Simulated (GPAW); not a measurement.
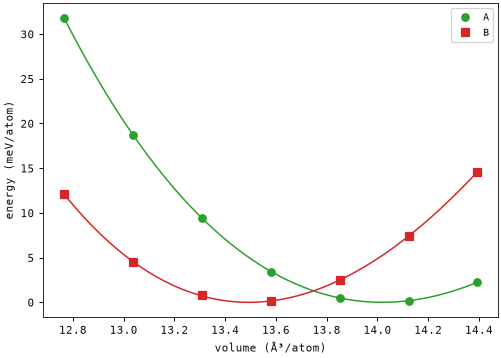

The figure compares two calculations of the energy against volume, each curve from its own zero. The first is for CaF₂, space group Fm-3m (No. 225).

The cell holds 3 atoms.

Method: PAW DFT in plane waves, on a grid or in atomic orbitals, no spin polarisation; energies at scaled volumes of the given cell, shape and fractions fixed, counted from the fit's minimum, third-order Birch-Murnaghan fit (GPAW 26.7.0). Level: r2SCAN.

k mesh 8×8×8; occupations Fermi–Dirac; smearing width 0.05 eV; potentials GPAW PAW data sets (gpaw data 1.2.1); wave cutoff 800 eV; program settings basis pw.

In the second, the level changes from r2SCAN to PBE.

Q: Which of A and B is the second calculation, and what did the change do?

A: A. The equilibrium volume rises from 13.49 to 14.02 Å³/atom (+3.9 %) and the bulk modulus falls from 88.4 to 75.7 GPa (−14 %).

For r2SCAN, limits of the calculation: the fit and the printed pressures may not fully agree, or the minimum may lie near the end of the range.

V0 and the bulk modulus come from third-order Birch–Murnaghan fits.

Wall-clock times with 3 atoms in the input: PBE equation of state, 2.7 min on one thread of Arm Neoverse V2; r2SCAN equation of state, 5.8 min on 4 MPI ranks of Intel Xeon Platinum 8488C (Sapphire Rapids). The times give a sense of scale, and aren't a controlled comparison. The hosts were shared, so the times are rough.
